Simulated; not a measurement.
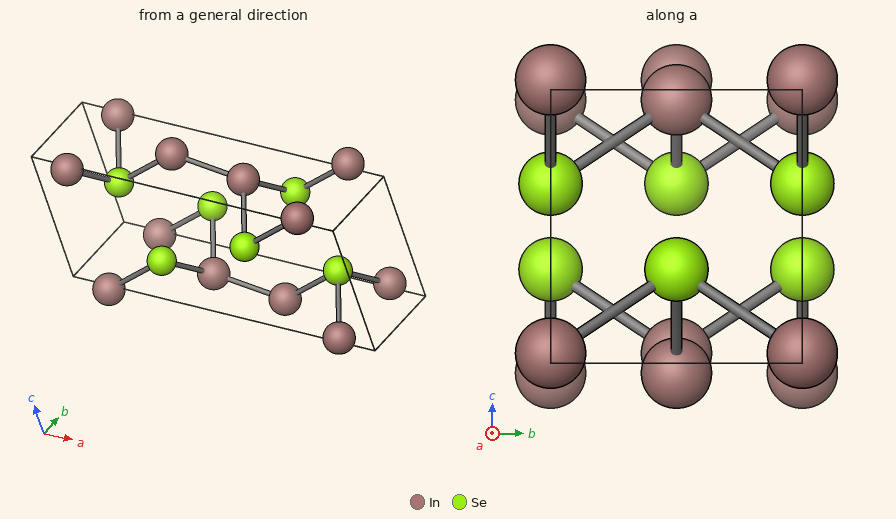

Crystal structure, ball-and-stick style, seen from a general direction and along the a axis. The lines enclose the conventional unit cell; boundary atoms appear with their images.

Question: What is the chemical formula?

Answer: InSe. The cell holds 4 In, 4 Se, counting shared atoms by their share.

Question: What are the crystal system and the lattice centring?

Answer: Base-centred monoclinic.

Question: Space group?

Answer: C2/m (No. 12), with In on 4i and Se on 4i.

Question: What is Se bonded to?

Answer: Each Se has three In in a trigonal pyramidal arrangement.

Source of the structure: a structure as deposited in the Crystallography Open Database. Earlier steps of the study may have refined or changed the cell and positions. It was set up as input for a calculation with the program.
